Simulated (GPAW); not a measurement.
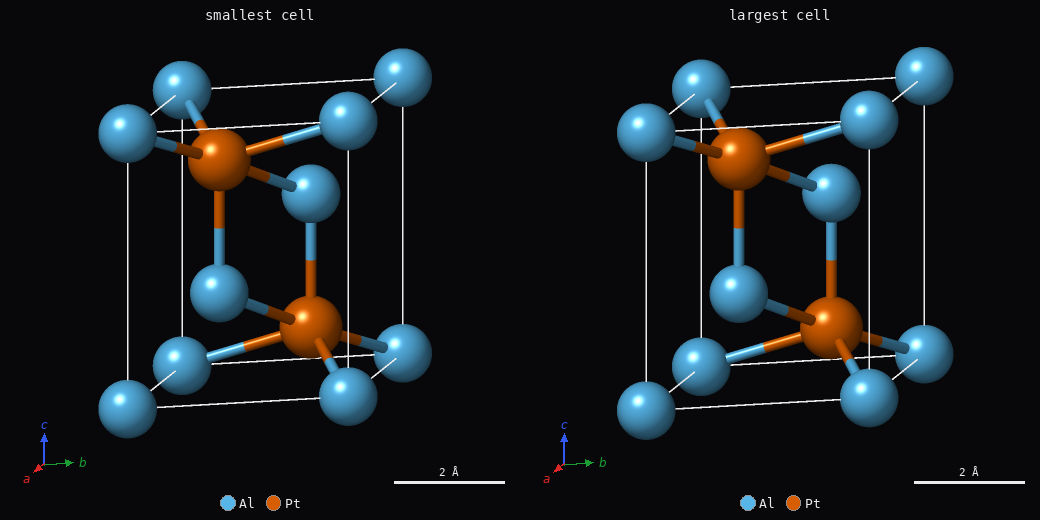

Al₃Pt₂, space group P-3m1 (No. 164), relaxed (cell and atoms, zero pressure) with five choices of dispersion term on top of PBEsol; the smallest and the largest of the relaxed conventional cells are drawn to one scale (sticks follow a distance rule). The start was a structure listed in the Materials Project. It needn't be the stable form of this composition.

Alike in all runs: GPAW 26.7.0; functional PBEsol; potentials PAW data sets generated in the run's folder for this functional; cutoff 600 eV; k mesh 5 × 5 × 4 on the run's cell of 5 atoms; occupations fermi-dirac, width 0.05 eV; no spin polarisation; no spin-orbit coupling. All runs are metallic.

```tsv
level	volume (Å³/atom)	a (Å)	c (Å)
D4	15.69	4.202	5.130
none	15.95	4.227	5.156
D3(BJ)-ATM	15.58	4.192	5.119
D3	?	?	?
D3(BJ)	15.49	4.183	5.111
```

Q: Fill in the row of D3.

A: Volume 15.54 Å³/atom; a 4.182 Å; c 5.128 Å. That is between D3(BJ) and D3(BJ)-ATM in volume.

Q: Order the levels by the relaxed volume, smallest first.

A: D3(BJ) (15.49 Å³/atom), D3 (15.54 Å³/atom), D3(BJ)-ATM (15.58 Å³/atom), D4 (15.69 Å³/atom), none (15.95 Å³/atom). Rows within a few tenths of a per cent can't be told apart.

Caveat: the grids may change between steps; pairwise dispersion terms can overbind metals strongly; spin-orbit coupling is left out, which matters for Pt, if less for volumes and forces than for levels.

Time and hardware: 5 timed runs behind this (inputs of 5 atoms) took 2.4 to 4 min of wall time each (median 3.3 min), on one thread of AMD EPYC 7R13 (Zen 3). Of these: PBEsol cell relaxation, 2.4 min; PBEsol+D3 cell relaxation, 3 min; PBEsol+D4 cell relaxation, 3.3 min; PBEsol+D3(BJ) cell relaxation, 4 min. Each time covers all that its run computed. The hosts were shared with other jobs.
